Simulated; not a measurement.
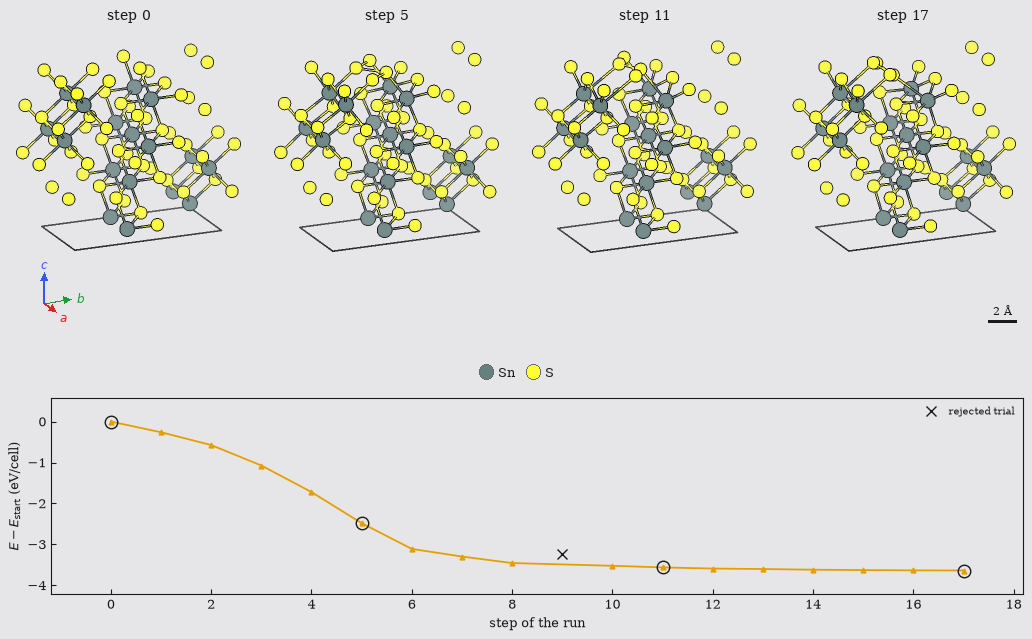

Frames of a relaxation of a slab of composition SnS2 (cut from the P6_3mc phase), marked on the history of the run. A ball-and-stick model of the 2 × 1 repeat of the cell, outlined in the plane, without the vacuum (origin shifted), seen slightly off an axis.

Case: (1 0 1) slab, atoms relaxed. The slab is the (1 0 1) face of SnS2.

Computed with DFT PBE+D3(BJ), scalar-relativistic, plane waves, PAW. Settings: plane-wave cutoff 420 eV; k-point mesh 7 × 3 × 1; occupations gaussian; smearing width 0.05 eV; no spin polarisation; dipole correction; atoms relaxed in a fixed cell; force threshold 0.02 eV/Å; at most 60 steps.

Describe the path.

Answer. The run was cut off at its time limit before the relaxation converged, so the last structure is only a point on the way. The largest move relative to the structure's centre is that of an S atom, 1.67 Å at 77° to the normal (−c side). Largest moves by element: S 1.67 Å, Sn 0.25 Å. The cell doesn't change. Near-neighbour distances that change, for instance: S–S 3.566 → 2.100 Å, S–Sn 2.582 → 3.478 Å, S–Sn 2.584 → 3.330 Å, S–Sn 2.582 → 2.470 Å. New near contacts form: S–S (3.57 → 2.10 Å), S–S (3.57 → 2.12 Å). Bond angles that change, for instance: S–Sn–S 179.9° → 161.9°, S–Sn–S 179.9° → 163.2°, S–Sn–S 90.4° → 106.6°. The energy falls by 3.639 eV per cell of the calculation in 16 accepted moves (17 points after the start). Largest force component: 0.79 eV/Å at the start, 0.061 eV/Å at the end. The line search rejected the trial step at point 9 of the run, counted from 0. From step 0 to 5: an S atom moves most (0.94 Å), energy −2.482 eV per cell of the calculation. From step 5 to 11: an S atom moves most (0.49 Å), energy −1.081 eV per cell of the calculation. From step 11 to 17: an S atom moves most (0.58 Å), energy −75.4 meV per cell of the calculation.

Run time: the PBE+D3(BJ) relaxation behind this (24 atoms in its input) was stopped at its time limit after 73 min of wall time on 2 threads of Intel Xeon at 2.5 GHz (Skylake/Cascade Lake), with a peak memory of 2.7 GiB. Launch command: `dft run input.yaml --threads 2 --pin off --max-ram 5120MiB --backend cpu --events-out ev --progress --plain --runs-dir out`. The host was shared with other jobs. The program was a development build.
